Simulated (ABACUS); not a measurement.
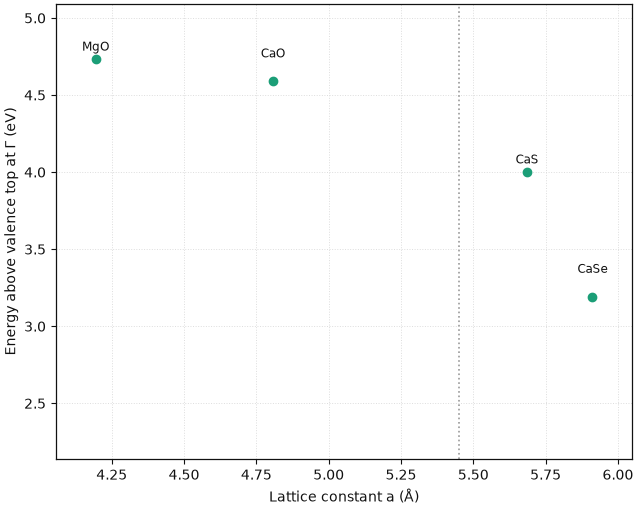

Lowest conduction level at Γ, counted from the valence-band top at Γ, for five rocksalt crystals against the lattice constant, each in its database cell. All by ABACUS with PBEsol, without spin-orbit coupling, no moments; potentials: PseudoDojo NC SR 0.5 PBE stringent (MgO); PseudoDojo NC SR 0.4.1 PBEsol standard (CaO, MgSe, CaS and CaSe).

| compound | a (Å) | k mesh | Γ (eV) | smallest gap found (eV) |
| --- | --- | --- | --- | --- |
| MgO | 4.194 | 9×9×9 | 4.73 | 4.73 |
| CaO | 4.807 | 10×10×10 | 4.59 | 3.56 |
| CaS | 5.686 | 8×8×8 | 4.00 | 2.23 |
| CaSe | 5.912 | 8×8×8 | 3.19 | 1.94 |

MgSe (a = 5.451 Å, dotted line) is left out. Estimate its value at Γ.

A straight line through the other values at Γ gives 3.89 eV. The run gives 2.50 eV at Γ, so the line misses by 1.39 eV: a straight line in the lattice constant doesn't capture this level.

Does the value at Γ follow the lattice constant?

Loosely: it tends to fall by about 1.0 eV per Å (correlation −0.72). More than one element changes from compound to compound, so size isn't the only cause. The lowest value is 2.50 eV (MgSe) and the highest 4.73 eV (MgO).

LDA, GGA and most meta-GGA functionals understate gaps. MgO and CaO: the cell is a database's computed one. MgSe and CaSe: spin-orbit coupling is left out, which matters for Se. MgO: the potentials were made for another functional. The cells aren't all at rest for this functional, so they lie at different pressures. In CaO, MgSe, CaS and CaSe the smallest gap lies off the points plotted.

Wall times with 2 atoms in the input: PBEsol band structure, 5.5 s; PBEsol single point (4 runs), 7.1 to 12 s each. They ran on 4 MPI ranks of various AMD EPYC and Intel Xeon processors. Launch command of the longest: `OMP_NUM_THREADS=1 mpirun -np 4 abacus > log`. This isn't a like-for-like benchmark. The hosts were shared with other jobs, which can slow a run.
